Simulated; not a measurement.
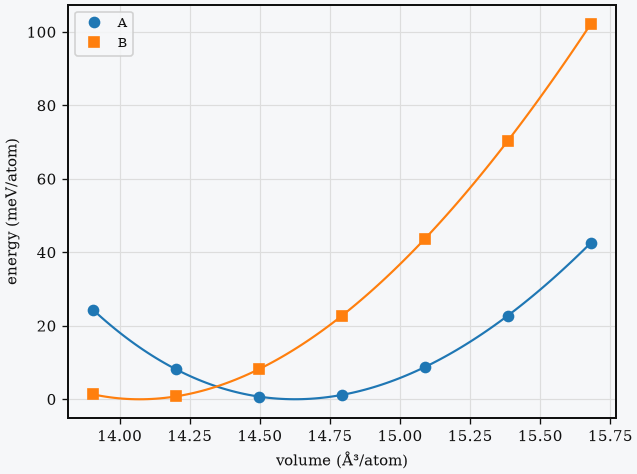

Plotted: energy against volume, with one curve for each functional, for HfN (space group F-43m). The labels are replaced by letters. In alphabetical order the cases are: LDA; r2SCAN.

Method: plane-wave DFT, no spin polarisation; energies at scaled volumes of the given cell, shape and fractions fixed, counted from the fit's minimum, third-order Birch-Murnaghan fit. All runs: no spin polarisation.

k mesh 9×9×9; occupations Fermi–Dirac; smearing width 0.05 eV; potentials built-in PAW.

### Which letter stands for which functional?

A: r2SCAN; B: LDA.

Run times: 16 timed runs behind this (inputs of 2 atoms) took 1.3 to 28 s of wall time each (median 3.5 s), on 2 threads of Arm Neoverse V1. The hosts were shared, so the times are rough. The program was a development build.
